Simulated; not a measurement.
# GdScGe: single-point calculation (part 3 of 4)

Continued. System: GdScGe (slab, 12 atoms in the cell). Method: DFT, PBE, plane waves, PAW, spin-polarised; cutoff 420 eV, 7×7×1 k-mesh, Gaussian smearing of 0.1 eV, collinear spins. The structure derives from a Materials Project entry. Some settings of this run were made unusual or wrong on purpose.

Geometry of the input (Å; fractional positions):
```
4.2596  0.0000  0.0000
0.0000  4.2596  0.0000
0.0000  0.0000  30.4476
Gd 0.0000  0.0000  0.2792
Ge 0.5000  0.5000  0.3059
Sc 0.0000  0.5000  0.3708
Sc 0.5000  0.0000  0.3708
Ge 0.5000  0.5000  0.4357
Gd 0.0000  0.0000  0.4625
Gd 0.5000  0.5000  0.5369
Ge 0.0000  0.0000  0.5645
Sc 0.5000  0.0000  0.6295
Sc 0.0000  0.5000  0.6295
Ge 0.0000  0.0000  0.6952
Gd 0.5000  0.5000  0.7174
```

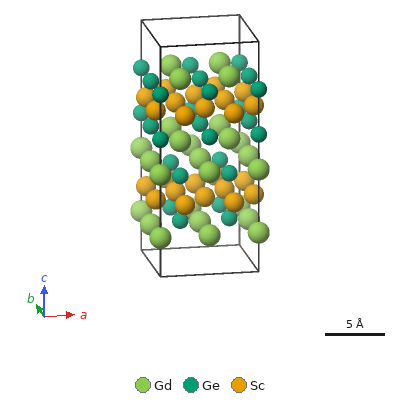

*The input geometry (spheres-only view of the 2 × 2 repeat of the cell, with the vacuum cut short, seen slightly off an axis).*

**Output, continued**
```
SCF iter  37: F=—  HF=-63059.283142 eV  |F-HF|=—  |Δ(HF+E_count)|=   5.75e-5  Δρ=2.08e-4 (↑2.21e-5 ↓2.08e-4)  dr2=7.26e-4  dr2_m=5.49e-5  M=30.418 μB ∫|m|=30.985 μB  β_m=0.48  ethr=1.44e-6  p=0.008 e·Å  D=2.78e-3 V/Å  ΔV_dip=-0.08 eV  dr2_dipole=3.91e-4  V_vac-E_F(+/−)=2.61/2.69 eV  ⟨swp⟩=1.0  Hψ=2164  notcnv=0  defer=295
SCF iter  38: F=—  HF=-63059.283120 eV  |F-HF|=—  |Δ(HF+E_count)|=   2.16e-5  Δρ=8.11e-5 (↑1.62e-5 ↓8.11e-5)  dr2=1.10e-4  dr2_m=9.07e-6  M=30.418 μB ∫|m|=30.985 μB  β_m=0.70  ethr=4.22e-7  p=0.009 e·Å  D=2.79e-3 V/Å  ΔV_dip=-0.08 eV  dr2_dipole=5.94e-5  V_vac-E_F(+/−)=2.61/2.69 eV  ⟨swp⟩=1.0  Hψ=2164  notcnv=0  defer=295
SCF iter  39: F=—  HF=-63059.283129 eV  |F-HF|=—  |Δ(HF+E_count)|=   8.53e-6  Δρ=1.77e-5 (↑9.92e-6 ↓1.77e-5)  dr2=3.77e-6  dr2_m=6.09e-7  M=30.416 μB ∫|m|=30.984 μB  β_m=0.68  ethr=6.40e-8  p=0.008 e·Å  D=2.78e-3 V/Å  ΔV_dip=-0.08 eV  dr2_dipole=3.81e-7  V_vac-E_F(+/−)=2.61/2.70 eV  ⟨swp⟩=1.7  Hψ=2414  notcnv=0  defer=295
SCF iter  40: F=—  HF=-63059.283239 eV  |F-HF|=—  |Δ(HF+E_count)|=   1.10e-4  Δρ=3.07e-5 (↑6.88e-6 ↓3.07e-5)  dr2=1.25e-5  dr2_m=1.43e-6  M=30.414 μB ∫|m|=30.983 μB  β_m=0.68  ethr=2.19e-9  p=0.009 e·Å  D=2.79e-3 V/Å  ΔV_dip=-0.08 eV  dr2_dipole=5.30e-6  V_vac-E_F(+/−)=2.61/2.70 eV  ⟨swp⟩=2.5  Hψ=4108  notcnv=0  defer=296
SCF iter  41: F=—  HF=-63059.283241 eV  |F-HF|=—  |Δ(HF+E_count)|=   1.89e-6  Δρ=2.05e-5 (↑6.07e-6 ↓2.05e-5)  dr2=7.75e-6  dr2_m=6.14e-7  M=30.409 μB ∫|m|=30.980 μB  β_m=0.75  ethr=2.19e-9  p=0.009 e·Å  D=2.80e-3 V/Å  ΔV_dip=-0.09 eV  dr2_dipole=4.72e-6  V_vac-E_F(+/−)=2.61/2.70 eV  ⟨swp⟩=2.0  Hψ=3912  notcnv=0  defer=296
SCF iter  42: F=—  HF=-63059.283241 eV  |F-HF|=—  |Δ(HF+E_count)|=   7.41e-7  Δρ=5.21e-6 (↑5.21e-6 ↓4.77e-6)  dr2=5.98e-7  dr2_m=5.53e-8  M=30.407 μB ∫|m|=30.979 μB  β_m=0.80  ethr=2.19e-9  p=0.009 e·Å  D=2.81e-3 V/Å  ΔV_dip=-0.09 eV  dr2_dipole=3.23e-8  V_vac-E_F(+/−)=2.61/2.70 eV  ⟨swp⟩=2.0  Hψ=3730  notcnv=0  defer=296
SCF iter  43: F=—  HF=-63059.283242 eV  |F-HF|=—  |Δ(HF+E_count)|=   3.79e-7  Δρ=9.25e-6 (↑3.48e-6 ↓9.25e-6)  dr2=8.07e-7  dr2_m=1.21e-7  M=30.405 μB ∫|m|=30.978 μB  β_m=0.69  ethr=3.48e-10  p=0.009 e·Å  D=2.81e-3 V/Å  ΔV_dip=-0.09 eV  dr2_dipole=2.20e-7  V_vac-E_F(+/−)=2.61/2.70 eV  ⟨swp⟩=2.0  Hψ=3925  notcnv=0  defer=296
SCF iter  44: F=—  HF=-63059.283242 eV  |F-HF|=—  |Δ(HF+E_count)|=   4.86e-8  Δρ=4.49e-6 (↑1.79e-6 ↓4.49e-6)  dr2=3.79e-7  dr2_m=2.33e-8  M=30.405 μB ∫|m|=30.978 μB  β_m=0.65  ethr=3.48e-10  p=0.009 e·Å  D=2.81e-3 V/Å  ΔV_dip=-0.09 eV  dr2_dipole=1.97e-7  V_vac-E_F(+/−)=2.61/2.70 eV  ⟨swp⟩=2.0  Hψ=3713  notcnv=0  defer=296
SCF iter  45: F=—  HF=-63059.283242 eV  |F-HF|=—  |Δ(HF+E_count)|=   3.09e-8  Δρ=4.76e-6 (↑8.47e-7 ↓4.76e-6)  dr2=4.04e-7  dr2_m=2.68e-8  M=30.404 μB ∫|m|=30.978 μB  β_m=0.52  ethr=2.20e-10  p=0.009 e·Å  D=2.81e-3 V/Å  ΔV_dip=-0.09 eV  dr2_dipole=2.05e-7  V_vac-E_F(+/−)=2.61/2.70 eV  ⟨swp⟩=2.0  Hψ=3741  notcnv=0  defer=296
SCF iter  46: F=—  HF=-63059.283242 eV  |F-HF|=—  |Δ(HF+E_count)|=  3.35e-10  Δρ=1.54e-6 (↑5.86e-7 ↓1.54e-6)  dr2=3.80e-8  dr2_m=2.93e-9  M=30.404 μB ∫|m|=30.977 μB  β_m=0.58  ethr=2.20e-10  p=0.009 e·Å  D=2.81e-3 V/Å  ΔV_dip=-0.09 eV  dr2_dipole=5.57e-9  V_vac-E_F(+/−)=2.61/2.70 eV  ⟨swp⟩=2.0  Hψ=2369  notcnv=0  defer=296
SCF iter  47: F=—  HF=-63059.283242 eV  |F-HF|=—  |Δ(HF+E_count)|=   6.08e-9  Δρ=1.38e-6 (↑4.18e-7 ↓1.38e-6)  dr2=1.98e-8  dr2_m=3.05e-9  M=30.403 μB ∫|m|=30.977 μB  β_m=0.49  ethr=2.21e-11  p=0.009 e·Å  D=2.81e-3 V/Å  ΔV_dip=-0.09 eV  dr2_dipole=7.84e-9  V_vac-E_F(+/−)=2.61/2.70 eV  ⟨swp⟩=2.0  Hψ=2838  notcnv=0  defer=296
SCF iter  48: F=—  HF=-63059.283242 eV  |F-HF|=—  |Δ(HF+E_count)|=  9.46e-11  Δρ=3.98e-7 (↑3.06e-7 ↓3.98e-7)  dr2=5.47e-10  dr2_m=5.79e-10  M=30.403 μB ∫|m|=30.977 μB  β_m=0.59  ethr=1.15e-11  p=0.009 e·Å  D=2.81e-3 V/Å  ΔV_dip=-0.09 eV  dr2_dipole=1.00e-10  V_vac-E_F(+/−)=2.61/2.70 eV  ⟨swp⟩=1.6  Hψ=2355  notcnv=0  defer=296
SCF iter  49: F=—  HF=-63059.283242 eV  |F-HF|=—  |Δ(HF+E_count)|=   3.23e-9  Δρ=5.63e-7 (↑2.40e-7 ↓5.63e-7)  dr2=3.20e-9  dr2_m=5.77e-10  M=30.403 μB ∫|m|=30.977 μB  β_m=0.59  ethr=3.18e-13 (applied; sched 1.00e-12)  p=0.009 e·Å  D=2.81e-3 V/Å  ΔV_dip=-0.09 eV  dr2_dipole=1.06e-9  V_vac-E_F(+/−)=2.61/2.70 eV  ⟨swp⟩=3.2  Hψ=4215  notcnv=0  defer=296
SCF iter  50: F=—  HF=-63059.283242 eV  |F-HF|=—  |Δ(HF+E_count)|=   3.00e-9  Δρ=5.40e-7 (↑1.88e-7 ↓5.40e-7)  dr2=4.11e-9  dr2_m=4.69e-10  M=30.404 μB ∫|m|=30.977 μB  β_m=0.52  ethr=1.00e-12  p=0.009 e·Å  D=2.81e-3 V/Å  ΔV_dip=-0.09 eV  dr2_dipole=2.08e-9  V_vac-E_F(+/−)=2.61/2.70 eV  ⟨swp⟩=2.6  Hψ=4000  notcnv=0  defer=296
SCF iter  51: F=—  HF=-63059.283242 eV  |F-HF|=—  |Δ(HF+E_count)|=   2.07e-9  Δρ=5.09e-7 (↑1.64e-7 ↓5.09e-7)  dr2=3.48e-9  dr2_m=3.64e-10  M=30.404 μB ∫|m|=30.977 μB  β_m=0.39  ethr=1.00e-12  p=0.009 e·Å  D=2.81e-3 V/Å  ΔV_dip=-0.09 eV  dr2_dipole=1.39e-9  V_vac-E_F(+/−)=2.61/2.70 eV  ⟨swp⟩=2.8  Hψ=3876  notcnv=0  defer=296
SCF iter  52: F=—  HF=-63059.283242 eV  |F-HF|=—  |Δ(HF+E_count)|=  6.55e-10  Δρ=1.18e-7 (↑9.78e-8 ↓1.18e-7)  dr2=1.65e-10  dr2_m=3.84e-11  M=30.404 μB ∫|m|=30.977 μB  β_m=0.55  ethr=1.00e-12  p=0.009 e·Å  D=2.81e-3 V/Å  ΔV_dip=-0.09 eV  dr2_dipole=6.60e-12  V_vac-E_F(+/−)=2.61/2.70 eV  ⟨swp⟩=2.8  Hψ=4028  notcnv=0  defer=296
SCF iter  53: F=—  HF=-63059.283242 eV  |F-HF|=—  |Δ(HF+E_count)|=  5.38e-10  Δρ=1.28e-7 (↑5.74e-8 ↓1.28e-7)  dr2=1.61e-10  dr2_m=3.50e-11  M=30.404 μB ∫|m|=30.977 μB  β_m=0.77  ethr=9.61e-14 (applied; sched 1.00e-12)  p=0.009 e·Å  D=2.81e-3 V/Å  ΔV_dip=-0.09 eV  dr2_dipole=9.33e-11  V_vac-E_F(+/−)=2.61/2.70 eV  ⟨swp⟩=3.0  Hψ=4124  notcnv=0  defer=296
SCF iter  54: F=—  HF=-63059.283242 eV  |F-HF|=—  |Δ(HF+E_count)|=  1.75e-10  Δρ=1.74e-7 (↑4.41e-8 ↓1.74e-7)  dr2=2.41e-10  dr2_m=4.36e-11  M=30.404 μB ∫|m|=30.978 μB  β_m=0.70  ethr=9.38e-14 (applied; sched 1.00e-12)  p=0.009 e·Å  D=2.81e-3 V/Å  ΔV_dip=-0.09 eV  dr2_dipole=5.50e-11  V_vac-E_F(+/−)=2.61/2.70 eV  ⟨swp⟩=2.9  Hψ=3966  notcnv=0  defer=296
SCF iter  55: F=—  HF=-63059.283242 eV  |F-HF|=—  |Δ(HF+E_count)|=  5.82e-11  Δρ=1.11e-7 (↑3.45e-8 ↓1.11e-7)  dr2=1.22e-10  dr2_m=1.55e-11  M=30.404 μB ∫|m|=30.978 μB  β_m=0.60  ethr=1.40e-13 (applied; sched 1.00e-12)  p=0.009 e·Å  D=2.81e-3 V/Å  ΔV_dip=-0.09 eV  dr2_dipole=8.65e-13  V_vac-E_F(+/−)=2.61/2.70 eV  ⟨swp⟩=2.6  Hψ=3849  notcnv=0  defer=296
SCF iter  56: F=—  HF=-63059.283242 eV  |F-HF|=—  |Δ(HF+E_count)|=  5.82e-11  Δρ=5.93e-8 (↑1.82e-8 ↓5.93e-8)  dr2=4.30e-11  dr2_m=4.13e-12  M=30.404 μB ∫|m|=30.978 μB  β_m=0.46  ethr=7.10e-14 (applied; sched 1.00e-12)  p=0.009 e·Å  D=2.81e-3 V/Å  ΔV_dip=-0.09 eV  dr2_dipole=4.74e-12  V_vac-E_F(+/−)=2.61/2.70 eV  ⟨swp⟩=2.8  Hψ=3899  notcnv=0  defer=296
SCF iter  57: F=—  HF=-63059.283242 eV  |F-HF|=—  |Δ(HF+E_count)|=  1.53e-10  Δρ=9.36e-9 (↑7.35e-9 ↓9.36e-9)  dr2=3.15e-12  dr2_m=1.87e-13  M=30.404 μB ∫|m|=30.978 μB  β_m=0.47  ethr=2.50e-14 (applied; sched 1.00e-12)  p=0.009 e·Å  D=2.81e-3 V/Å  ΔV_dip=-0.09 eV  dr2_dipole=1.39e-12  V_vac-E_F(+/−)=2.61/2.70 eV  ⟨swp⟩=3.0  Hψ=4082  notcnv=0  defer=296
SCF iter  58: F=—  HF=-63059.283242 eV  |F-HF|=—  |Δ(HF+E_count)|=  4.37e-11  Δρ=5.98e-9 (↑3.52e-9 ↓5.98e-9)  dr2=2.34e-13  dr2_m=9.77e-14  M=30.404 μB ∫|m|=30.978 μB  β_m=0.74  ethr=1.83e-15 (applied; sched 1.00e-12)  p=0.009 e·Å  D=2.81e-3 V/Å  ΔV_dip=-0.09 eV  dr2_dipole=4.23e-17  V_vac-E_F(+/−)=2.61/2.70 eV  ⟨swp⟩=3.4  Hψ=4254  notcnv=0  defer=296
SCF iter  59: F=—  HF=-63059.283242 eV  |F-HF|=—  |Δ(HF+E_count)|=  1.16e-10  Δρ=8.01e-9 (↑2.12e-9 ↓8.01e-9)  dr2=5.50e-13  dr2_m=7.60e-14  M=30.404 μB ∫|m|=30.978 μB  β_m=0.72  ethr=1.36e-16 (applied; sched 1.00e-12)  p=0.009 e·Å  D=2.81e-3 V/Å  ΔV_dip=-0.09 eV  dr2_dipole=2.39e-14  V_vac-E_F(+/−)=2.61/2.70 eV  ⟨swp⟩=3.5  Hψ=4499  notcnv=0  defer=296
SCF iter  60: F=—  HF=-63059.283242 eV  |F-HF|=—  |Δ(HF+E_count)|=  8.00e-11  Δρ=4.09e-9 (↑1.48e-9 ↓4.09e-9)  dr2=2.31e-13  dr2_m=2.52e-14  M=30.404 μB ∫|m|=30.978 μB  β_m=0.86  ethr=3.19e-16 (applied; sched 1.00e-12)  p=0.009 e·Å  D=2.81e-3 V/Å  ΔV_dip=-0.09 eV  dr2_dipole=7.27e-14  V_vac-E_F(+/−)=2.61/2.70 eV  ⟨swp⟩=2.6  Hψ=3643  notcnv=0  defer=296
SCF iter  61: F=—  HF=-63059.283242 eV  |F-HF|=—  |Δ(HF+E_count)|=  5.82e-11  Δρ=1.56e-9 (↑1.35e-9 ↓1.56e-9)  dr2=4.71e-14  dr2_m=5.82e-15  M=30.404 μB ∫|m|=30.978 μB  β_m=0.77  ethr=1.35e-16 (applied; sched 1.00e-12)  p=0.009 e·Å  D=2.81e-3 V/Å  ΔV_dip=-0.09 eV  dr2_dipole=1.52e-14  V_vac-E_F(+/−)=2.61/2.70 eV  ⟨swp⟩=2.9  Hψ=3440  notcnv=0  defer=296
SCF iter  62: F=—  HF=-63059.283242 eV  |F-HF|=—  |Δ(HF+E_count)|=  1.46e-11  Δρ=9.09e-10 (↑6.87e-10 ↓9.09e-10)  dr2=1.10e-14  dr2_m=2.43e-15  M=30.404 μB ∫|m|=30.978 μB  β_m=0.89  ethr=2.74e-17 (applied; sched 1.00e-12)  p=0.009 e·Å  D=2.81e-3 V/Å  ΔV_dip=-0.09 eV  dr2_dipole=8.24e-16  V_vac-E_F(+/−)=2.61/2.70 eV  ⟨swp⟩=3.1  Hψ=4139  notcnv=0  defer=296
SCF iter  63: F=—  HF=-63059.283242 eV  |F-HF|=—  |Δ(HF+E_count)|=  4.37e-11  Δρ=2.00e-9 (↑6.15e-10 ↓2.00e-9)  dr2=4.63e-14  dr2_m=4.16e-15  M=30.404 μB ∫|m|=30.978 μB  β_m=0.70  ethr=1.00e-12  p=0.009 e·Å  D=2.81e-3 V/Å  ΔV_dip=-0.09 eV  dr2_dipole=9.30e-15  V_vac-E_F(+/−)=2.61/2.70 eV  ⟨swp⟩=20.0  Hψ=12963  notcnv=0  recentre
SCF iter  64: F=—  HF=-63059.283242 eV  |F-HF|=—  |Δ(HF+E_count)|=  1.46e-11  Δρ=9.47e-10 (↑4.47e-10 ↓9.47e-10)  dr2=1.05e-14  dr2_m=1.14e-15  M=30.404 μB ∫|m|=30.978 μB  β_m=0.56  ethr=2.69e-17 (applied; sched 1.00e-12)  p=0.009 e·Å  D=2.81e-3 V/Å  ΔV_dip=-0.09 eV  dr2_dipole=2.28e-15  V_vac-E_F(+/−)=2.61/2.70 eV  ⟨swp⟩=3.0  Hψ=4078  notcnv=0
SCF iter  65: F=-63059.283242 eV  HF=-63059.283242 eV  |F-HF|=1.46e-10  |Δ(HF+E_count)|=  3.64e-11  Δρ=3.00e-10 (↑2.49e-10 ↓3.00e-10)  dr2=1.89e-15  dr2_m=1.34e-16  M=30.404 μB ∫|m|=30.978 μB  ethr=1.00e-12  p=0.009 e·Å  D=2.81e-3 V/Å  ΔV_dip=-0.09 eV  dr2_dipole=4.85e-16  V_vac-E_F(+/−)=2.61/2.70 eV  ⟨swp⟩=4.0  Hψ=5029  notcnv=0
SCF 1 converged in 65 iterations: F = -63059.283242 eV  dr2 = 1.89e-15
  greatest PAW one-centre occupation: 0.999 electrons in one spin orbital (limit 2), on the Gd atom at site 11 (counted from 0), in its partial waves of l = 0
```

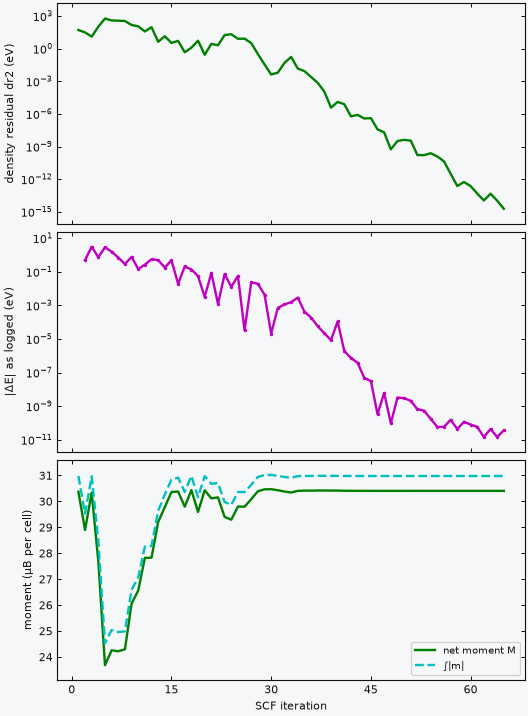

*Convergence of the self-consistent field: density residual dr2, size of the energy change and magnetic moment against the SCF iteration.*

The residual falls unevenly and jumps up by a factor of two or more 14 times on the way down. The net moment starts and ends at 30.4 μB per cell, with excursions between 23.7 and 30.5 on the way.

```
SCF converged after 65 iterations
Magnetization: 30.4036 μB (101.2018 up, 70.7982 down)
Absolute magnetization: 30.9959 μB (∫|ρ↑−ρ↓|, with the PAW one-centre terms)
Spin contamination: 0.2596 ħ² per cell (⟨S²⟩ above its minimum at these occupations)
Per-site moments (μB) at R_I (Å): [(7.037073337424331, 1.2870935150101277), (-0.04329821848979622, 1.1983588683037063), (0.09249388815927663, 1.1983588674495331), (0.09249388815927702, 1.1983588674495331), (-0.05030987460626633, 1.1983588674495331), (7.219472528710118, 1.281635676442909), (7.210237935655865, 1.2714762188325888), (-0.04991144114594495, 1.1989726294087701), (0.06924692686952717, 1.1989726294087701), (0.06924692686952756, 1.1989726294087701), (-0.04401883897044474, 1.2056887188927476), (7.029022717071315, 1.2732978626340863)]
Free energy (F): -63059.283242 eV
Harris-Foulkes:  -63059.283242 eV  (|F-HF|=1.46e-10)
Internal energy: -63059.219799 eV  (E = F + TS)
E sigma→0 (E₀):  -63059.251521 eV
Entropy (-TS):   -0.063443 eV (-5.287 meV/atom)
Fermi energy:    4.909066 eV
Dipole field:    D = 0.002812 V/Å  (p = 0.008586 e·Å, saw-weighted, corrected)
Work function:   Φ+ = 2.6103 eV   Φ− = 2.6959 eV
Levels:          The Fermi level and band energies are counted from a zero that moves with the ramp; work functions are not
--- Per-component energies (eV) ---
  E_band       = -2293.926680
  E_kinetic    = 3099.417201
  E_local      = -200696.132383  (includes V_loc(G=0)·N_el)
  E_nonlocal   = 3167.289191
  E_hartree    = 98029.646298
  E_xc         = -1653.434580
  E_vxc        = -1787.924603  (∫ρ·V_xc dr)
  E_paw        = -37702.342779  (= ΣΔE_a)
  E_vpaw       = -2135.848839  (= ΣTr[D̂ρ^β])
  E_aug_tail   = 0.001381  (compensation charges beyond the density's cutoff)
  E_efield     = 0.000012  (sawtooth field / dipole correction)
  E_vefield    = -0.021221  (∫n·V_field dr)
  E_ewald      = 72696.335861
  E_smearing   = -0.063443  (= −TS)
  E_closure    = 0.000000  (closes the sum)
  Σ components = -63059.283242   (vs F -63059.283242, Δ=0.00e0)
--- Forces (eV/Å), atoms counted from 1 ---
  atom   1  Gd    -0.00000000     0.00000000     0.50819074
  atom   2  Ge     0.00000000     0.00000000    -0.24722880
  atom   3  Sc     0.00000000     0.00000000    -0.16368495
  atom   4  Sc     0.00000000     0.00000000    -0.16368495
  atom   5  Ge     0.00000000     0.00000000    -0.04565504
  atom   6  Gd    -0.00000000     0.00000000     0.11206560
  atom   7  Gd     0.00000000     0.00000000    -0.00084161
  atom   8  Ge     0.00000000     0.00000000    -0.00370567
  atom   9  Sc    -0.00000000     0.00000000     0.00097007
  atom  10  Sc     0.00000000     0.00000000     0.00097007
  atom  11  Ge     0.00000000     0.00000000     0.00465479
  atom  12  Gd     0.00000000     0.00000000    -0.00205029
  max |Σ_I F_I| component: 3.87e-8 eV/Å
--- Band table (eV; the first three rows and the last of 20) ---
```

Time and hardware: the run behind this (12 atoms in its input) took 3.2 min (wall time) on 8 threads of Arm Neoverse N1, with a peak memory of 3 GiB. Launch command: `dft run input.yaml --threads 8 --pin off --max-ram 14336MiB --backend cpu --events-out ev --progress --plain --runs-dir out`. The host was shared, and the program was a development build.
